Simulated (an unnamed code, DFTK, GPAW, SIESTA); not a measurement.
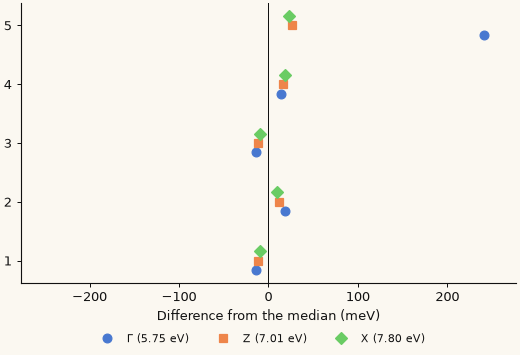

Lowest conduction level at each named k point, counted from the valence-band top at Γ, for SiO₂, space group P4_32_12, 12 atoms in the cell; a = 4.976 Å, c = 6.901 Å (tetragonal axes). Five runs by four programs used PBE (no spin polarisation, no spin-orbit coupling) on the same cell and 6×6×4 k mesh. The plot shows each result less the median of the plane-wave and all-electron runs, which the legend gives. The cell is at 5 GPa in unnamed-code LAPW.

> The programs are the unnamed code (PAW made for the crystal), unnamed-code LAPW, DFTK, GPAW and SIESTA. Which number lies farthest out, and which program is it likely to be?

Number 5, off by +241 meV at Γ; it is SIESTA (local basis). The numbers: 1 unnamed-code LAPW; 2 DFTK; 3 the unnamed code (PAW made for the crystal); 4 GPAW; 5 SIESTA.

The plane-wave and all-electron programs (unnamed-code LAPW, the unnamed code (PAW made for the crystal), GPAW and DFTK) agree within 34 meV at these points. SIESTA departs by up to +241 meV (at Γ).

| program | kind | valence electrons | Γ (eV) | Z (eV) | X (eV) |
| --- | --- | --- | --- | --- | --- |
| unnamed-code LAPW | all-electron | – | 5.735 | 6.999 | 7.788 |
| DFTK | plane waves | 64 | 5.768 | 7.023 | 7.807 |
| unnamed code (PAW made for the crystal) | all-electron | – | 5.735 | 6.999 | 7.788 |
| GPAW | plane waves | 64 | 5.763 | 7.027 | 7.816 |
| SIESTA | local basis | 64 | 5.990 | 7.037 | 7.821 |

Settings. all-electron LAPW, 6×6×4 k mesh in the self-consistent step, Fermi-Dirac smearing of 0.05 eV (unnamed code). dojo.nc.sr.pbe.v0_4_1.standard.upf (PBE), 1143 eV cutoff, Fermi-Dirac smearing of 0.05 eV (DFTK). PAW data sets made for the crystal, Fermi-Dirac smearing of 0.05 eV (unnamed code). GPAW PAW data sets (gpaw-data 1.2.1), 800 eV cutoff, Fermi-Dirac smearing of 0.05 eV (GPAW 26.7.0). PseudoDojo 0.4 standard (PBE files), DZP (energy shift 0.003 Ry) basis, Fermi-Dirac smearing of 0.05 eV (SIESTA 5.4.2).

LDA, GGA and most meta-GGA functionals understate gaps. The usual form of SiO2 is α-quartz. SIESTA: the basis of atomic orbitals isn't converged, which shifts gaps and empty levels.

Wall times with 12 atoms in the input: unnamed code (2 runs), 58 s to 2.9 min each on 8 threads. The hosts were shared, and the unnamed code was a development build.
